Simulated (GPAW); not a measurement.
# AlN (F-43m) in GPAW: a series of runs

One crystal, AlN, is run at these levels: LDA, GLLB-SC; tasks: eps q, second-harmonic response, single point.

All numbers are computed with GPAW 26.7.0; they aren't measurements. Logs are shortened: lines on timing, memory, paths and dates and some standing lists are left out, and cuts for length are marked. The log counts tension as positive stress, the text compression.

## Step 1: Starting point

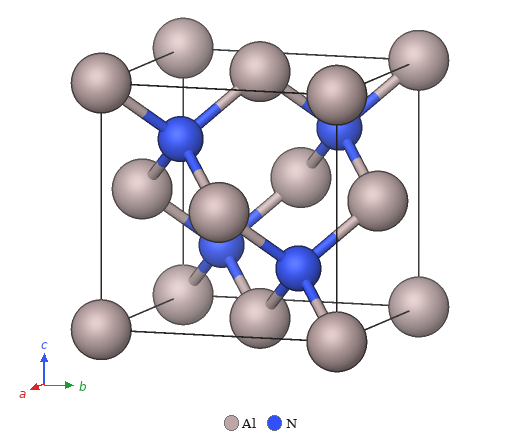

The structure, seen slightly off an axis (aluminium light grey, nitrogen blue).

Measurements of this composition are mostly on another form, of space group No. 186.

## Step 2: Eps q, LDA (cell strained at random at fixed volume)

Input file run.py:

```python
import numpy as np
from ase import Atoms
from ase.dft.bandgap import bandgap
from ase.io import write
from gpaw import GPAW, PW
from gpaw.response.df import DielectricFunction

atoms = Atoms(['Al', 'N'],
              cell=[[-0.00629, 2.147893, 2.202618],
                    [2.170731, 0.019004, 2.177324],
                    [2.219298, 2.171165, -0.029562]],
              scaled_positions=[[0.0, 0.0, 0.0],
                                [0.25, 0.25, 0.25]],
              pbc=True)

calc = GPAW(mode=PW(650),
            xc='LDA',
            kpts={'size': (8, 9, 8), 'gamma': True},
            occupations={'name': 'fermi-dirac', 'width': 0.05},
            nbands=11,
            convergence={'density': 1e-06},
            maxiter=80,
            txt='gpaw.txt')
atoms.calc = calc
energy = atoms.get_potential_energy()
calc.write('gs.gpw')
write('result.traj', atoms)
print(f'Energy: {energy:.6f} eV')
print('Fermi level:', round(calc.get_fermi_level(), 4), 'eV')
print(f'Gap: {bandgap(calc)[0]:.4f} eV, direct: {bandgap(calc, direct=True)[0]:.4f} eV')

dense = calc.fixed_density(kpts={'size': (14, 15, 14), 'gamma': True},
                           nbands=18, convergence={'bands': 12},
                           update_fermi_level=True, txt='dense.txt')
dense.write('dense.gpw', mode='all')

df = DielectricFunction('dense.gpw', frequencies=np.array([0.0]), hilbert=False, eta=0.001,
                        ecut=50, nbands=12, txt='df.txt')
for q_c in [[0.0714285714, 0.0666666667, 0.0714285714], [0.1428571429, 0.1333333333, 0.1428571429], [0.2142857143, 0.2, 0.2142857143], [0.2857142857, 0.2666666667, 0.2857142857], [0.5, 0.4666666667, 0.5], [0.7142857143, 0.6666666667, 0.7142857143], [0.9285714286, 0.8666666667, 0.9285714286], [0.0714285714, 0.0666666667, 0.0], [0.1428571429, 0.1333333333, 0.0], [0.2142857143, 0.2, 0.0], [0.2857142857, 0.2666666667, 0.0], [0.5, 0.4666666667, 0.0], [0.7142857143, 0.6666666667, 0.0], [0.9285714286, 0.8666666667, 0.0]]:
    e0, e = df.get_dielectric_function(xc='ALDA', q_c=q_c, filename=None)
    q = np.linalg.norm(2 * np.pi * np.array(q_c) @ atoms.cell.reciprocal())
    print(q_c, f'|q| = {q:.4f} 1/A: eps {e0[0].real:.4f} without, {e[0].real:.4f} with local fields')
```

Potentials or basis: the program's PAW data sets (release 1.2.1) made for this functional, pw.

Started as:

```console
$ OMP_NUM_THREADS=1 python run.py
```

gpaw.txt:

```text
__  _  _
 | _ |_)|_||  |
 |__||  | ||/\| - 26.7.0

Input parameters:
  mode=PW(ecut=650.0),
  convergence={'density': 1e-06},
  kpts=MonkhorstPack(size=(8, 9, 8), gamma=True),
  maxiter=80,
  nbands=11,
  occupations=Occupations(name='fermi-dirac', width=0.05),
  xc=XC(name='LDA')

Diagonalizing LCAO Hamiltonian
Converting LCAO to pw mode

           N
       Al

Atoms  # Å, Bohr magnetons
|   | symbol |        x |        y |        z |    initial magnetic moments |
|---|--------|----------|----------|----------|-----------------------------|
| 0 |     Al | 0.000000 | 0.000000 | 0.000000 | ( 0.0000,  0.0000,  0.0000) |
| 1 |      N | 1.095935 | 1.084515 | 1.087595 | ( 0.0000,  0.0000,  0.0000) |

Unit cell  # Å
| periodic |         x |        y |         z |  lengths |    angles |
|----------|-----------|----------|-----------|----------|-----------|
|      yes | -0.006290 | 2.147893 |  2.202618 | 3.076526 | 59.852269 |
|      yes |  2.170731 | 0.019004 |  2.177324 | 3.074601 | 61.319250 |
|      yes |  2.219298 | 2.171165 | -0.029562 | 3.104853 | 59.344326 |

Number of symmetries: 1
Symmetry operations  # r_c * U_cc + t_c -> r_c
|   | kind |            matrix            |
|---|------|------------------------------|
| 0 |  E   |  1, 0, 0,  0, 1, 0,  0, 0, 1 |

BZ-sampling:
  Number of BZ points: 576
  Number of IBZ points: 290

  Monkhorst-Pack size: [8, 9, 8]
  Monkhorst-Pack shift: [0.0625, 0.0, 0.0625]

K-points  # in reciprocal-cell coordinates
|     |                                coordinates |     weight |
|-----|--------------------------------------------|------------|
|   0 | (  0.00000000,   0.00000000,   0.00000000) | 0.00173611 |
|   1 | (  0.00000000,   0.00000000,   0.12500000) | 0.00347222 |
|   2 | (  0.00000000,   0.00000000,   0.25000000) | 0.00347222 |
|   3 | (  0.00000000,   0.00000000,   0.37500000) | 0.00347222 |
|   4 | (  0.00000000,   0.00000000,   0.50000000) | 0.00173611 |
|   5 | (  0.00000000,   0.11111111,  -0.37500000) | 0.00347222 |
|   6 | (  0.00000000,   0.11111111,  -0.25000000) | 0.00347222 |
|   7 | (  0.00000000,   0.11111111,  -0.12500000) | 0.00347222 |
|   8 | (  0.00000000,   0.11111111,   0.00000000) | 0.00347222 |
|   9 | (  0.00000000,   0.11111111,   0.12500000) | 0.00347222 |
| ... |                                            |            |
| 289 | (  0.50000000,   0.44444444,   0.50000000) | 0.00347222 |

Plane wave coefficients: 801
Cutoff: 650.0 eV

Spin-components: 1 (collinear spins)
Bands:           11
Projectors:      10
Spin-degeneracy: 2
Datatype:        complex128

Density:
  Valence electrons: 8.0
  Components: 1
  Grid points: [20 20 20]
  Charge: 0.0  # |e|

Potential:
  Grid points: [20 20 20]

species:
  Al:
    name:    Aluminium
    Z:       13.0
    valence: 3
    core:    10
    charge:  0.0  # [|e|]
    compensation charges:
      type: gauss
      rc: 0.34  # [Å]
      lmax: 2
    cutoffs:
      filter: 1.91  # [Å]
      core: 2.36  # [Å]
    projectors
    | kind |    occ | energy [eV] | rcut [Å] |
    |------|--------|-------------|----------|
    |   3s |  2.000 |      -7.830 |    1.085 |
    |   3p |  1.000 |      -2.783 |    1.085 |
    |    s |        |      19.382 |    1.085 |
    |    p |        |      24.428 |    1.085 |
    |    d |        |       0.000 |    1.085 |

    Using partial waves for Al as LCAO basis

  N:
    name:    Nitrogen
    Z:       7.0
    valence: 5
    core:    2
    charge:  0.0  # [|e|]
    compensation charges:
      type: gauss
      rc: 0.18  # [Å]
      lmax: 2
    cutoffs:
      filter: 1.11  # [Å]
      core: 0.96  # [Å]
    projectors
    | kind |    occ | energy [eV] | rcut [Å] |
    |------|--------|-------------|----------|
    |   2s |  2.000 |     -18.420 |    0.603 |
    |   2p |  3.000 |      -7.237 |    0.529 |
    |    s |        |       8.791 |    0.603 |
    |    p |        |      19.974 |    0.529 |
    |    d |        |       0.000 |    0.577 |

    Using partial waves for N as LCAO basis

Reference energy: -8049.295751  # eV

eigensolver:
  PPCG
  Converge bands: occupied
  niter=2

density mixing:
  MSR1-Mixer
  Pratt-step length: 0.05
  Maximum mixing coefficient: 0.75
  Old densities: 10
  SVD Regularization: 0.005
  Good broyden scale: 1.0
  Trust region scale: 1.0
  Backstep threshold: 4.0
  History deletion threshold: 6.0
  Fourier metric: weight=20.0, sigma=0.015

occupation numbers:
  Fermi-Dirac:
    width: 0.0500  # eV

poisson solver:
  ecut: 5200.0  # eV

xc functional:
  name: None

convergence criteria:
- Maximum integral of absolute [dens]ity change: 1e-06 electrons / valence electron
- Maximum [total energy] change in last 3 cyles: 0.0005 eV / valence electron
- Maximum integral of absolute [eigenst]ate change: 4e-08 eV^2 / valence electron
maximum number of iterations: 80

SCF iterations
|iter     | |      energy | eigst |  dens |
|---------|-|-------------|-------|-------|
|iter:   1| |  -18.393834 | -0.28 |       |
|iter:   2| |  -17.861055 | -2.24 | -0.55 |
|iter:   3| |  -16.297555 | -0.95 | -0.60 |
|iter:   4| |  -16.286261 | -3.12 | -1.25 |
|iter:   5| |  -16.284424 | -3.59 | -1.56 |
|iter:   6| |  -16.284453c| -5.99 | -2.74 |
|iter:   7| |  -16.284459c| -6.62 | -3.14 |
|iter:   8| |  -16.284459c| -7.66c| -4.41 |
|iter:   9| |  -16.284459c| -8.72c| -5.12 |
|iter:  10| |  -16.284459c| -9.63c| -5.94 |
|iter:  11| |  -16.284459c|-10.53c| -6.68c|

Converged in 11 steps
Energy contributions relative to reference atoms: (reference = -8049.295751)

Energy contributions:
  Kinetic:          17.385901
  Coulomb:         -14.933405
  Zero:              0.011175
  External:          0.000000
  Xc:              -18.748131
  Entropy:          -0.000000
  Spinorbit:         0.000000
  ----------------------------
  Free energy:     -16.284459
  Extrapolated:    -16.284459

dipole moment: (-8.683522, -8.549265, -8.660755)  # |e|*Ang

Fermi level: 6.700
Eigenvalues  # (at kpt = [0.000, 0.000, 0.000])
| band index |      eig [eV] | occ [0-2] |
|------------|---------------|-----------|
|          0 |        -9.146 |     2.000 |
|          1 |         5.591 |     2.000 |
|          2 |         5.713 |     2.000 |
|          3 |         5.793 |     2.000 |
|          4 |         9.930 |     0.000 |
|          5 |        17.653 |     0.000 |
|          6 |        18.074 |     0.000 |
|          7 |        18.472 |     0.000 |
|          8 |        22.880 |     0.000 |
|          9 |        23.596 |     0.000 |
|         10 |        24.233 |     0.000 |

Gap: 3.056 eV
Transition (v -> c):
  (s=0, k=0, n=3, [0.00, 0.00, 0.00]) -> (s=0, k=257, n=4, [0.50, 0.00, 0.50])
Direct/indirect transitions are different
Direct gap: 4.137 eV
Transition at: (s=0, k=0, n=3, [0.00, 0.00, 0.00])
# Writing to gs.gpw (mode='')
```

Run time: 8.6 min. Hardware: 1 thread of Arm Neoverse V1, shared host; peak memory 1.1 GiB.

These settings aren't checked as converged: the numbers below hold their error.

Results:

```yaml
Free_energy: -16.2845 eV
Band_gap_on_the_k_mesh: 3.06 eV, indirect (least direct gap 4.14 eV)
```

Caveat: an odd mesh through Γ misses points on the zone boundary, where band edges often lie.

## Step 3: Second-harmonic response, LDA (cell strained at random at fixed volume)

Input file run.py:

```python
import numpy as np
from ase import Atoms
from ase.dft.bandgap import bandgap
from ase.io import write
from gpaw import GPAW, PW
from gpaw.nlopt.matrixel import make_nlodata
from gpaw.nlopt.shg import get_shg
from gpaw.nlopt.shift import get_shift

atoms = Atoms(['Al', 'N'],
              cell=[[-0.00629, 2.147893, 2.202618],
                    [2.170731, 0.019004, 2.177324],
                    [2.219298, 2.171165, -0.029562]],
              scaled_positions=[[0.0, 0.0, 0.0],
                                [0.25, 0.25, 0.25]],
              pbc=True)

calc = GPAW(mode=PW(650),
            xc='LDA',
            kpts={'size': (8, 9, 8), 'gamma': True},
            occupations={'name': 'fermi-dirac', 'width': 0.05},
            nbands=11,
            convergence={'density': 1e-06},
            maxiter=100,
            txt='gpaw.txt')
atoms.calc = calc
energy = atoms.get_potential_energy()
calc.write('gs.gpw')
write('result.traj', atoms)
print(f'Energy: {energy:.6f} eV')
print('Fermi level:', round(calc.get_fermi_level(), 4), 'eV')
print(f'Gap: {bandgap(calc)[0]:.4f} eV, direct: {bandgap(calc, direct=True)[0]:.4f} eV')

dense = calc.fixed_density(kpts={'size': (16, 17, 16), 'gamma': True},
                           nbands=30, convergence={'bands': 24},
                           symmetry={'point_group': False}, txt='dense.txt')
dense.write('dense.gpw', mode='all')

nlodata = make_nlodata('dense.gpw', nf=24)
freqs = np.linspace(0, 9, 181)
shg, shift = [freqs], [freqs]
for pol in ['xxx', 'xxy', 'xxz']:
    chi = get_shg(nlodata, freqs=freqs, eta=0.2, pol=pol, gauge='lg', out_name=f'shg_{pol}.npy')[1] * 1e12  # pm/V
    sigma = get_shift(nlodata, freqs=freqs, eta=0.2, pol=pol, out_name=f'shift_{pol}.npy')[1] * 1e6  # uA/V^2
    shg += [chi.real, chi.imag]
    shift += [sigma.real]
    print(f'chi(2) {pol} at zero frequency: {chi[0].real:.3f} pm/V')
np.savetxt('shg.dat', np.array(shg).T, fmt='%.3f')
np.savetxt('shift.dat', np.array(shift).T, fmt='%.3f')
```

Potentials or basis: the program's PAW data sets (release 1.2.1) made for this functional, pw.

Started as:

```console
$ OMP_NUM_THREADS=1 python run.py
```

gpaw.txt:

```text
__  _  _
 | _ |_)|_||  |
 |__||  | ||/\| - 26.7.0

Input parameters:
  mode=PW(ecut=650.0),
  convergence={'density': 1e-06},
  kpts=MonkhorstPack(size=(8, 9, 8), gamma=True),
  maxiter=100,
  nbands=11,
  occupations=Occupations(name='fermi-dirac', width=0.05),
  xc=XC(name='LDA')

Diagonalizing LCAO Hamiltonian
Converting LCAO to pw mode

           N
       Al

Atoms  # Å, Bohr magnetons
|   | symbol |        x |        y |        z |    initial magnetic moments |
|---|--------|----------|----------|----------|-----------------------------|
| 0 |     Al | 0.000000 | 0.000000 | 0.000000 | ( 0.0000,  0.0000,  0.0000) |
| 1 |      N | 1.095935 | 1.084515 | 1.087595 | ( 0.0000,  0.0000,  0.0000) |

Unit cell  # Å
| periodic |         x |        y |         z |  lengths |    angles |
|----------|-----------|----------|-----------|----------|-----------|
|      yes | -0.006290 | 2.147893 |  2.202618 | 3.076526 | 59.852269 |
|      yes |  2.170731 | 0.019004 |  2.177324 | 3.074601 | 61.319250 |
|      yes |  2.219298 | 2.171165 | -0.029562 | 3.104853 | 59.344326 |

Number of symmetries: 1
Symmetry operations  # r_c * U_cc + t_c -> r_c
|   | kind |            matrix            |
|---|------|------------------------------|
| 0 |  E   |  1, 0, 0,  0, 1, 0,  0, 0, 1 |

BZ-sampling:
  Number of BZ points: 576
  Number of IBZ points: 290

  Monkhorst-Pack size: [8, 9, 8]
  Monkhorst-Pack shift: [0.0625, 0.0, 0.0625]

[... 94 lines left out ...]
  Old densities: 10
  SVD Regularization: 0.005
  Good broyden scale: 1.0
  Trust region scale: 1.0
  Backstep threshold: 4.0
  History deletion threshold: 6.0
  Fourier metric: weight=20.0, sigma=0.015

occupation numbers:
  Fermi-Dirac:
    width: 0.0500  # eV

poisson solver:
  ecut: 5200.0  # eV

xc functional:
  name: None

convergence criteria:
- Maximum integral of absolute [dens]ity change: 1e-06 electrons / valence electron
- Maximum [total energy] change in last 3 cyles: 0.0005 eV / valence electron
- Maximum integral of absolute [eigenst]ate change: 4e-08 eV^2 / valence electron
maximum number of iterations: 100

SCF iterations
|iter     | |      energy | eigst |  dens |
|---------|-|-------------|-------|-------|
|iter:   1| |  -18.393834 | -0.28 |       |
|iter:   2| |  -17.861055 | -2.24 | -0.55 |
|iter:   3| |  -16.297555 | -0.95 | -0.60 |
|iter:   4| |  -16.286261 | -3.12 | -1.25 |
|iter:   5| |  -16.284424 | -3.59 | -1.56 |
|iter:   6| |  -16.284453c| -5.99 | -2.74 |
|iter:   7| |  -16.284459c| -6.62 | -3.14 |
|iter:   8| |  -16.284459c| -7.66c| -4.41 |
|iter:   9| |  -16.284459c| -8.72c| -5.12 |
|iter:  10| |  -16.284459c| -9.63c| -5.94 |
|iter:  11| |  -16.284459c|-10.53c| -6.68c|

Converged in 11 steps
Energy contributions relative to reference atoms: (reference = -8049.295751)

Energy contributions:
  Kinetic:          17.385901
  Coulomb:         -14.933405
  Zero:              0.011175
  External:          0.000000
  Xc:              -18.748131
  Entropy:          -0.000000
  Spinorbit:         0.000000
  ----------------------------
  Free energy:     -16.284459
  Extrapolated:    -16.284459

dipole moment: (-8.683522, -8.549265, -8.660755)  # |e|*Ang

Fermi level: 6.700
Eigenvalues  # (at kpt = [0.000, 0.000, 0.000])
| band index |      eig [eV] | occ [0-2] |
|------------|---------------|-----------|
|          0 |        -9.146 |     2.000 |
|          1 |         5.591 |     2.000 |
|          2 |         5.713 |     2.000 |
|          3 |         5.793 |     2.000 |
|          4 |         9.930 |     0.000 |
|          5 |        17.653 |     0.000 |
|          6 |        18.074 |     0.000 |
|          7 |        18.472 |     0.000 |
|          8 |        22.880 |     0.000 |
|          9 |        23.596 |     0.000 |
|         10 |        24.233 |     0.000 |

Gap: 3.056 eV
Transition (v -> c):
  (s=0, k=0, n=3, [0.00, 0.00, 0.00]) -> (s=0, k=257, n=4, [0.50, 0.00, 0.50])
Direct/indirect transitions are different
Direct gap: 4.137 eV
Transition at: (s=0, k=0, n=3, [0.00, 0.00, 0.00])
# Writing to gs.gpw (mode='')
```

Run time: 20 min. Hardware: 1 thread of Arm Neoverse V1, shared host; peak memory 1.7 GiB.

What came out:

```yaml
Free_energy: -16.2845 eV
Band_gap_on_the_k_mesh: 3.06 eV, indirect (least direct gap 4.14 eV)
```

Caveat: independent particles: no local fields, no excitons, no shift of the gap; the long-wavelength limit can be off by a per cent or two; an odd mesh through Γ misses points on the zone boundary, where band edges often lie.

(Part 1 of 2 ends here.)
